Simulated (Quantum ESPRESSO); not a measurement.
Relaxation of cell and atoms, with input and output: GaP (part 2 of 2)

GaP (F-43m, 2 atoms in the cell); Kohn-Sham DFT of a periodic cell, PBE, SSSP 1.3 efficiency PBE, no spin polarisation (Quantum ESPRESSO 7.5); cutoff 1088.45 eV, 8×8×8 k-mesh, fermi-dirac of 0.05 eV. The structure derives from an entry of the Crystallography Open Database.

Geometry of the input (Å; fractional positions):
```
0.0000  2.7252  2.7252
2.7252  0.0000  2.7252
2.7252  2.7252  0.0000
Ga 0.0000  0.0000  0.0000
P  0.7500  0.7500  0.7500
```

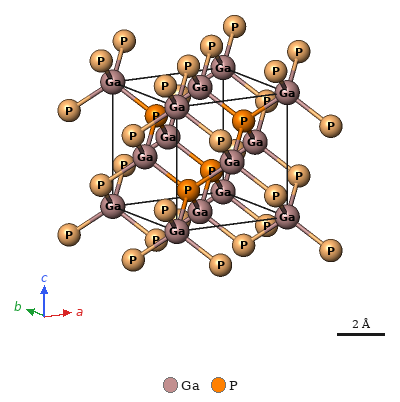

**Figure 1.** The structure (ball-and-stick view of the cell 4 times as large as that of the calculation, set on its symmetry axes, seen at an oblique angle; neighbours outside the cell are drawn fainter). An atom can appear more than once, as a periodic image.

### The program's output, continued
```
     total energy              =    -292.03379463 Ry
     estimated scf accuracy    <       0.00000035 Ry

     iteration #  9     ecut=    80.00 Ry     beta= 0.50
     Davidson diagonalization with overlap
     ethr =  1.94E-09,  avg # of iterations =  1.4

     total energy              =    -292.03379453 Ry
     estimated scf accuracy    <       0.00000013 Ry

     iteration # 10     ecut=    80.00 Ry     beta= 0.50
     Davidson diagonalization with overlap
     ethr =  6.95E-10,  avg # of iterations =  4.8

     total energy              =    -292.03379460 Ry
     estimated scf accuracy    <       0.00000002 Ry

[... 52 further cycles ...]
     iteration # 20     ecut=    80.00 Ry     beta= 0.50
     Davidson diagonalization with overlap
     ethr =  2.05E-12,  avg # of iterations =  2.1

     total energy              =    -292.03197879 Ry
     estimated scf accuracy    <          1.5E-10 Ry

     iteration # 21     ecut=    80.00 Ry     beta= 0.50
     Davidson diagonalization with overlap
     ethr =  8.38E-13,  avg # of iterations =  4.8

     total energy              =    -292.03197880 Ry
     estimated scf accuracy    <          3.8E-10 Ry

     iteration # 22     ecut=    80.00 Ry     beta= 0.50
     Davidson diagonalization with overlap
     ethr =  8.38E-13,  avg # of iterations =  1.0

     total energy              =    -292.03197880 Ry
     estimated scf accuracy    <          4.3E-10 Ry

     iteration # 23     ecut=    80.00 Ry     beta= 0.50
     Davidson diagonalization with overlap
     ethr =  8.38E-13,  avg # of iterations =  1.0

     total energy              =    -292.03197880 Ry
     estimated scf accuracy    <          2.7E-10 Ry

     iteration # 24     ecut=    80.00 Ry     beta= 0.50
     Davidson diagonalization with overlap
     ethr =  8.38E-13,  avg # of iterations =  1.1

     total energy              =    -292.03197880 Ry
     estimated scf accuracy    <          5.3E-11 Ry

     iteration # 25     ecut=    80.00 Ry     beta= 0.50
     Davidson diagonalization with overlap
     ethr =  2.95E-13,  avg # of iterations =  1.7

     total energy              =    -292.03197880 Ry
     estimated scf accuracy    <          8.7E-11 Ry

     iteration # 26     ecut=    80.00 Ry     beta= 0.50
     Davidson diagonalization with overlap
     ethr =  2.95E-13,  avg # of iterations =  2.8

     total energy              =    -292.03197880 Ry
     estimated scf accuracy    <          1.6E-11 Ry

     iteration # 27     ecut=    80.00 Ry     beta= 0.50
     Davidson diagonalization with overlap
     ethr =  1.00E-13,  avg # of iterations =  4.8

     total energy              =    -292.03197880 Ry
     estimated scf accuracy    <          6.2E-12 Ry

     iteration # 28     ecut=    80.00 Ry     beta= 0.50
     Davidson diagonalization with overlap
     ethr =  1.00E-13,  avg # of iterations =  1.1

     total energy              =    -292.03197880 Ry
     estimated scf accuracy    <          4.1E-12 Ry

     iteration # 29     ecut=    80.00 Ry     beta= 0.50
     Davidson diagonalization with overlap
     ethr =  1.00E-13,  avg # of iterations =  1.1

     End of self-consistent calculation

          k = 0.0000 0.0000 0.0000 (  3215 PWs)   bands (ev):

    -7.1636  -7.1636  -7.1636  -7.0565  -7.0565  -5.2716   7.4245   7.4245
     7.4245   9.4758  11.3033  11.3033  11.3033  16.3597  17.1879

          k = 0.0892 0.0892-0.0892 (  3215 PWs)   bands (ev):

    -7.1795  -7.1585  -7.1585  -7.0565  -7.0565  -5.0616   5.7901   7.1847
     7.1847  10.0229  11.6649  11.6649  11.9595  16.5689  16.5689

          k = 0.1783 0.1783-0.1783 (  3227 PWs)   bands (ev):

    -7.2137  -7.1476  -7.1476  -7.0551  -7.0551  -4.4670   3.4877   6.7362
     6.7362   9.6752  12.1788  12.1788  13.9180  16.3955  16.3955

          k = 0.2675 0.2675-0.2675 (  3218 PWs)   bands (ev):

    -7.2438  -7.1393  -7.1393  -7.0509  -7.0509  -3.6336   1.5370   6.3907
     6.3907   9.3106  12.2101  12.2101  15.5537  17.4082  17.6229

          k =-0.3567-0.3567 0.3567 (  3214 PWs)   bands (ev):

    -7.2554  -7.1368  -7.1368  -7.0482  -7.0482  -3.1159   0.6357   6.2666
     6.2666   9.1799  12.1317  12.1317  15.7681  18.5155  19.1342

          k = 0.1783 0.0000 0.0000 (  3223 PWs)   bands (ev):

    -7.1892  -7.1536  -7.1536  -7.0611  -7.0530  -4.9921   5.8971   6.7482
     6.7482  10.4712  11.0283  12.2815  12.2815  15.5237  17.4346

          k = 0.2675 0.0892-0.0892 (  3230 PWs)   bands (ev):

    -7.2159  -7.1444  -7.1421  -7.0645  -7.0497  -4.5251   4.1154   6.2445
     6.2880  10.4092  11.4258  13.0307  13.1523  15.5174  17.4417

          k = 0.3567 0.1783-0.1783 (  3223 PWs)   bands (ev):

    -7.2423  -7.1372  -7.1326  -7.0625  -7.0466  -3.7535   2.1477   5.6999
     5.9467  10.2225  11.8764  13.1289  13.8808  17.2001  18.3286

          k =-0.2675-0.4459 0.4459 (  3217 PWs)   bands (ev):

    -7.2565  -7.1341  -7.1294  -7.0558  -7.0468  -3.0363   0.8433   5.2543
     5.9419  10.0823  11.9062  12.8282  15.5263  17.6342  19.1381

          k =-0.1783-0.3567 0.3567 (  3212 PWs)   bands (ev):

    -7.2522  -7.1346  -7.1321  -7.0528  -7.0512  -3.2238   1.1553   5.0924
     6.2212  10.1628  12.0944  12.5963  15.5776  17.1625  17.9777

          k =-0.0892-0.2675 0.2675 (  3214 PWs)   bands (ev):

    -7.2308  -7.1408  -7.1389  -7.0590  -7.0514  -4.0356   2.7703   5.2927
     6.6960  10.4387  12.3521  12.3585  13.9384  15.6705  18.1021

          k = 0.0000-0.1783 0.1783 (  3233 PWs)   bands (ev):

    -7.2015  -7.1526  -7.1481  -7.0597  -7.0535  -4.7231   4.6352   6.0213
     7.1456  10.5798  11.7616  11.8198  13.1001  15.6025  16.9023

          k = 0.3567 0.0000 0.0000 (  3207 PWs)   bands (ev):

    -7.2387  -7.1288  -7.1288  -7.0746  -7.0446  -4.1981   3.7357   5.6775
     5.6775   9.5806  11.2037  14.2482  14.2482  15.3455  18.1467

          k = 0.4459 0.0892-0.0892 (  3215 PWs)   bands (ev):

    -7.2588  -7.1201  -7.1170  -7.0784  -7.0411  -3.5415   2.4106   4.9348
     5.3344   9.7267  11.1070  14.2184  14.8282  17.4012  18.8913

          k =-0.1783-0.5350 0.5350 (  3220 PWs)   bands (ev):

    -7.2669  -7.1214  -7.1126  -7.0728  -7.0426  -2.7877   1.1866   4.0831
     5.3187   9.8754  12.4206  14.0854  14.5430  18.4492  19.2291

          k =-0.0892-0.4459 0.4459 (  3205 PWs)   bands (ev):

    -7.2625  -7.1265  -7.1158  -7.0629  -7.0505  -2.6495   1.0084   3.6306
     5.6313  10.1586  13.1732  14.0527  15.0782  16.8289  17.1344

          k = 0.0000-0.3567 0.3567 (  3190 PWs)   bands (ev):

    -7.2490  -7.1320  -7.1268  -7.0581  -7.0546  -3.3203   1.9363   3.9100
     6.1776  10.6397  13.1948  13.3125  13.8043  15.7271  18.6453

          k = 0.5350 0.0000-0.0000 (  3222 PWs)   bands (ev):

    -7.2784  -7.1030  -7.1030  -7.0899  -7.0361  -3.0305   1.6954   4.9149
     4.9149   9.0244   9.9282  16.4913  16.4913  17.4755  19.1691

          k =-0.0892-0.6242 0.6242 (  3226 PWs)   bands (ev):

    -7.2845  -7.1031  -7.0975  -7.0880  -7.0362  -2.4110   0.9008   4.1651
     4.8260   9.2861  10.2828  16.4090  16.7144  18.8237  19.4551

          k =-0.0000-0.5350 0.5350 (  3212 PWs)   bands (ev):

    -7.2761  -7.1137  -7.1019  -7.0777  -7.0431  -2.2145   0.7601   3.3443
     5.0890   9.5866  12.2733  15.7592  15.7943  16.9109  17.8406

          k =-0.7134 0.0000 0.0000 (  3250 PWs)   bands (ev):

    -7.2930  -7.0966  -7.0920  -7.0920  -7.0327  -2.1810   0.5428   4.6462
     4.6462   9.0231   9.2216  18.2008  18.2008  18.8733  19.8150

          k = 0.3567 0.1783-0.0000 (  3207 PWs)   bands (ev):

    -7.2388  -7.1345  -7.1301  -7.0686  -7.0466  -3.9623   3.0295   4.9390
     6.1096  10.7424  11.6136  12.8471  14.0256  16.0483  18.6098

          k =-0.2675-0.4459 0.6242 (  3208 PWs)   bands (ev):

    -7.2557  -7.1305  -7.1202  -7.0662  -7.0466  -3.1762   1.6268   4.2881
     5.6383  10.9608  11.8917  13.1614  14.6111  17.0809  19.0858

          k =-0.1783-0.3567 0.5350 (  3222 PWs)   bands (ev):

    -7.2619  -7.1299  -7.1167  -7.0621  -7.0484  -2.6949   0.8747   4.1332
     5.4167  10.9574  11.7090  13.9558  15.4192  16.4316  19.4836

          k =-0.1783-0.5350 0.7134 (  3205 PWs)   bands (ev):

    -7.2714  -7.1153  -7.1061  -7.0804  -7.0402  -2.8722   1.5189   4.2522
     4.8412  10.2474  10.9143  14.0557  16.4643  17.5970  19.9288

          k =-0.0892-0.4459 0.6242 (  3217 PWs)   bands (ev):

    -7.2720  -7.1199  -7.1025  -7.0743  -7.0448  -2.3147   0.8878   3.5769
     4.6498  10.6598  12.3627  13.6877  15.6725  17.2175  19.8501

          k = 0.0000-0.3567 0.5350 (  3214 PWs)   bands (ev):

    -7.2654  -7.1260  -7.1073  -7.0680  -7.0492  -2.5085   1.0988   3.4189
     5.0198  11.0753  12.9849  13.0684  15.5774  16.4581  18.1949

          k =-0.7134 0.1783 0.0000 (  3216 PWs)   bands (ev):

    -7.2836  -7.1059  -7.0983  -7.0833  -7.0384  -2.1308   0.6437   4.1476
     4.2188  10.1684  10.3758  16.0367  16.1359  19.1580  19.3869

          k =-0.7134 0.3567 0.0000 (  3188 PWs)   bands (ev):

    -7.2725  -7.1213  -7.0989  -7.0730  -7.0470  -2.0787   0.7605   3.7205
     3.8728  12.1357  12.4058  13.5681  13.6092  19.2546  19.3629

     the Fermi energy is     8.1972 ev

!    total energy              =    -292.03197880 Ry
     estimated scf accuracy    <          1.6E-12 Ry
     smearing contrib. (-TS)   =      -0.00000000 Ry
     internal energy E=F+TS    =    -292.03197879 Ry

     The total energy is F=E-TS. E is the sum of the following terms:
     one-electron contribution =    -113.47270907 Ry
     hartree contribution      =      72.78775226 Ry
     xc contribution           =     -42.64320302 Ry
     ewald contribution        =     -97.33390948 Ry
     one-center paw contrib.   =    -111.36990949 Ry

     convergence has been achieved in  29 iterations

     Forces acting on atoms (cartesian axes, Ry/au):

     atom    1 type  1   force =     0.00000000    0.00000000    0.00000000
     atom    2 type  2   force =     0.00000000    0.00000000    0.00000000

     Total force =     0.000000     Total SCF correction =     0.000000

     Computing stress (Cartesian axis) and pressure

          total   stress  (Ry/bohr**3)                   (kbar)     P=       49.97
   0.00033970  -0.00000000   0.00000000           49.97       -0.00        0.00
  -0.00000000   0.00033970   0.00000000           -0.00       49.97        0.00
  -0.00000000   0.00000000   0.00033970           -0.00        0.00       49.97

=------------------------------------------------------------------------------=
   JOB DONE.
=------------------------------------------------------------------------------=
```

### Key numbers

| quantity | value |
| --- | --- |
| outcome | converged |
| space group (tolerance 0.01 Å) | F-43m (216) |
| electrons treated | 18 |
| free energy | −3973.2975 eV |
| Fermi energy | 8.197 eV |
| gap on the k-point mesh | 1.60 eV |
| pressure | 5.00 GPa |
| final volume | 39.42 Å³ |
| largest force (length of the vector) at the end | under 0.001 eV/Å |
| final cell | a = 3.820 Å, b = 3.820 Å, c = 3.820 Å, α = 60.00°, β = 60.00°, γ = 60.00° |
| hardware | 1 thread of Arm Neoverse V1, 24 GiB of memory available, shared host |
| wall time | 6.6 min |
| peak memory | 0.32 GiB |
